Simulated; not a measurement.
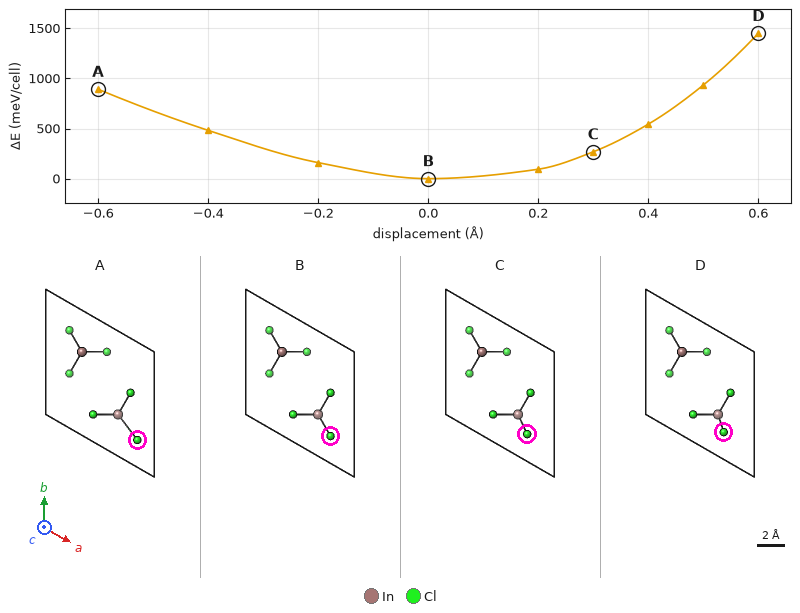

Solid InCl$_{3}$ (P6_3/mmc): a Cl atom (one in each cell of 8 atoms) is moved towards the nearest copy of atom 4 (Cl) at 3.313 Å, all else fixed. The lettered frames are marked on the plot. The picture is a ball-and-stick view of the cell of the calculation, seen along the c axis. The ringed atoms are those of the scanned coordinate.

Computed with DFT LDA, scalar-relativistic, plane waves, PAW. Set-up: plane-wave cutoff 420 eV; k-point mesh 3 × 3 × 8; occupations gaussian; smearing width 0.05 eV; no spin polarisation. Energies (free energies at the smearing named) are counted from the cell as listed in its source, which wasn't relaxed.

Read off the main features of the energy profile.

Answer. Of the computed points the lowest is at the displacement 0.00 Å, 0 meV/cell. At the ends of the scan the energy is 891 meV/cell (−0.60 Å) and 1448 meV/cell (0.60 Å). A fit over the points gives a curvature at zero of about 6.4 eV/Å². The well is lopsided: at ±0.60 Å the energy is 1.6 times higher on the positive side. At the highest point the shortest interatomic distance is 2.22 Å, against 2.56 Å in the reference. The distortion takes the space group from P6_3/mmc to Pm.

Run times: 9 of the runs behind this (LDA single point; inputs of 8 atoms) needed 7.6 to 14 s of wall time each (median 12 s), on 2 threads of Intel Xeon Platinum 8488C (Sapphire Rapids). Launch command: `dft run input.yaml --threads 2 --pin off --max-ram 2560MiB --backend cpu --events-out ev --progress --plain --runs-dir out`. The hosts were shared, so the times are rough. The program was a development build.
